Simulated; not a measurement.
System: HgPd.

Input file:

```
crystal:
  lattice:
    - [2.8784549295, 0.0, 0.0]
    - [0.0, 2.8784549295, 0.0]
    - [0.0, 0.0, 3.692]
  atoms:
    - { symbol: Hg, position: [0.0, 0.0, 0.0] }
    - { symbol: Pd, position: [0.5, 0.5, 0.5] }
basis:
  ecutwfc: 500
kpoints:
  mp_grid: { grid: [16, 16, 14] }
hamiltonian:
  xc: r2scan
scf:
  occupations: { method: gaussian, width: 0.15 }
output:
  forces: true
  stress: true
  eigenvalues: true
  write_density: true
  write_potential: true
  elf: true
  volumetric_format: npy
```

Launched as:

```sh
dft run input.yaml --threads 1 --pin off --max-ram 2560MiB --backend cpu --events-out ev --progress --plain --runs-dir out
```

Below, planes, directions and counts refer to the conventional cell (a = 2.88 Å, b = 2.88 Å, c = 3.69 Å, α = 90.00°, β = 90.00°, γ = 90.00°).

Space group P4/mmm; changed on purpose from its base cell (strain -0.050 along x and y, +0.000 along z, atoms carried along); computed pressure about 25 GPa in this cell.

All numbers below come from DFT r2SCAN, scalar-relativistic, plane waves, PAW.

Question: What can the converged valence pseudo-density and electron localisation function tell about the bonding?

Answer: Hg–Pd (2.75 Å): ρ is about 0.32 e/Å³ halfway; the ELF is about 0.20 at the midpoint (no localised pair shows between them).
Hg–Hg (2.88 Å): the density is about 0.27 e/Å³ at the midpoint; the ELF is about 0.20 at the midpoint: no shared electron pair shows on this line.
Pd–Pd (2.88 Å): the density is about 0.25 e/Å³ at the midpoint; the ELF is about 0.20 at the midpoint: no shared electron pair shows on this line.

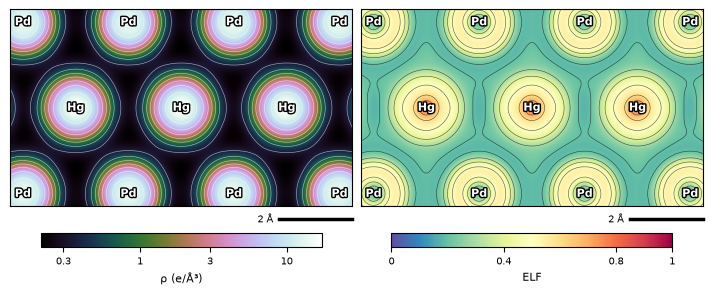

Computed valence pseudo-density and electron localisation function on the (011) plane of the conventional cell, in this order. 

Run time: the r2SCAN single point behind this (2 atoms in its input) took 42 s (wall time) on one thread of Arm Neoverse V1, with a peak memory of 0.56 GiB. The host was shared, and the program was a development build.
